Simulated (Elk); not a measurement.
Cell and atoms:

```
Sm O
1.0
     4.89932    0.00000    0.00000
     0.00000    4.89932    0.00000
     0.00000    0.00000    4.89932
Sm O
4 4
Direct
  0.00000 0.00000 0.00000
  0.00000 0.50000 0.50000
  0.50000 0.00000 0.50000
  0.50000 0.50000 0.00000
  0.50000 0.00000 0.00000
  0.50000 0.50000 0.50000
  0.00000 0.00000 0.50000
  0.00000 0.50000 0.00000
```

> What does this file describe?

The solid is SmO. Its lattice is face-centred cubic, its space group Fm-3m (No. 225). The arrangement is known as rock salt (NaCl type). It has 8 atoms to the cell (4 Sm, 4 O). The polyhedra are SmO6 octahedra; they share corners and edges. Around each Sm lie six O in an octahedral arrangement at 2.45 Å. The coordination shell of O holds six Sm in an octahedral arrangement at 2.45 Å. The bonds build a three-dimensional framework.

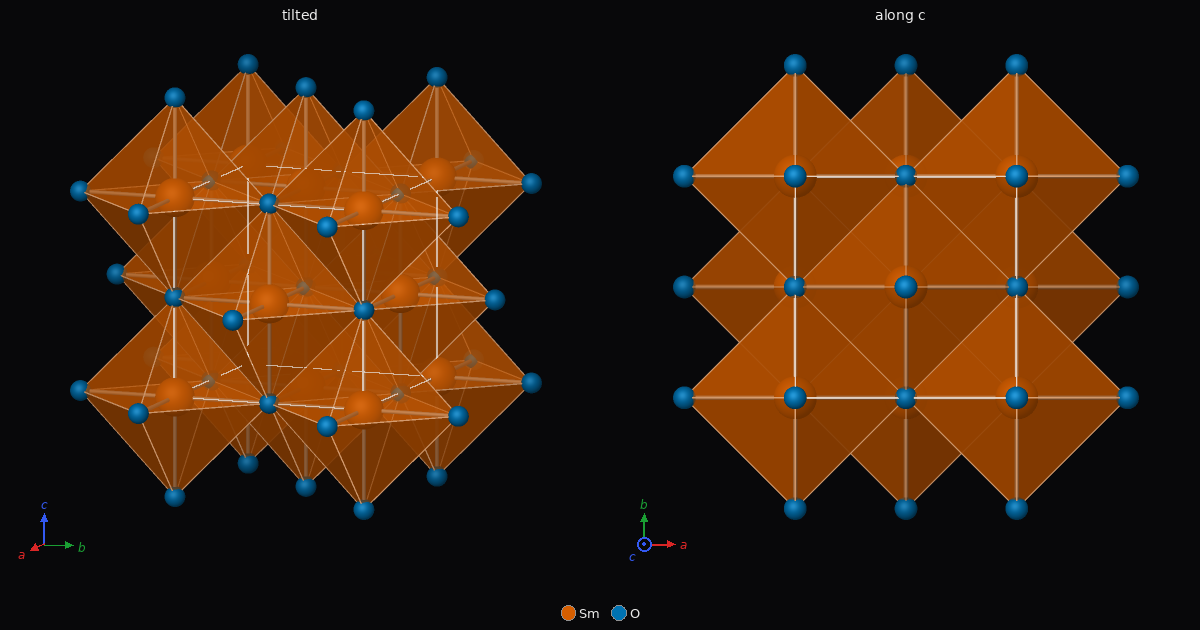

Polyhedral drawing of the structure, looking slightly off an axis and along the c axis. Thin lines show the conventional unit cell, with boundary atoms drawn in all their periodic places. Some atoms of the next cells are drawn as well.

The starting point was a structure listed in the Materials Project. The cell was then strained or its atoms displaced on purpose. It was set up as input for a calculation with Elk.

Timing: the Elk run behind this (2 atoms in its input) lasted 0.02 s of wall time on one thread of Arm Neoverse V1. Command: `OMP_NUM_THREADS=1 elk`. The host was shared with other jobs, which can slow a run.
